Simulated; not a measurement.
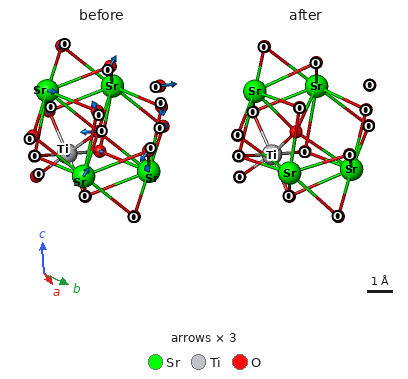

The structure of a defect cell of composition Sr7Ti6O21 before (left) and after (right) a relaxation, at one scale. The blue arrows give the displacements, 3 times their true length.

The picture is a ball-and-stick view of the atoms within 4.2 Å of the atom that moves most (axes of the cell of the calculation (origin shifted)), seen slightly off an axis.

Atoms near the defect were shaken at random by about 0.03 Å in each direction, so part of the fall in energy undoes that.

All numbers below come from an electronic-structure code, DFT PBEsol, scalar-relativistic, plane waves, PAW. Settings: plane-wave cutoff 420 eV; k-point mesh 3 × 3 × 3; occupations gaussian; smearing width 0.02 eV; collinear spin; atoms relaxed in a fixed cell; force threshold 0.03 eV/Å; at most 40 steps.

Question: Describe what moved and what it gained.

Answer: The largest move is that of an O atom, 0.26 Å along [−1 −2 −1]. By element the largest moves are O 0.26 Å, Sr 0.16 Å, Ti 0.06 Å. The cell doesn't change. Near-neighbour distances that change, for instance: O–Sr 2.819 → 2.532 Å, O–Sr 2.774 → 2.488 Å, O–Sr 2.734 → 2.496 Å, O–Sr 2.757 → 2.537 Å. Bond angles that change, for instance: Sr–O–Ti 89.6° → 102.8°, O–Ti–O 179.3° → 169.2°, Sr–O–Sr 179.3° → 169.4°. The energy falls by 0.979 eV per cell of the calculation in 11 accepted moves (14 points after the start). Largest force component: 1.4 eV/Å at the start, 0.019 eV/Å at the end. The line search rejected the trial steps at points 8, 10, 12 of the run, counted from 0. The forces were under the threshold at step 7 (counted from 0), but the run went on from there. Cost: 12 min on 8 threads of Arm Neoverse V2 (shared host), peak memory 3.5 GiB.

Limits of the set-up: the periodic images lie only 6.7 Å apart, so the values are limited by the cell's size.
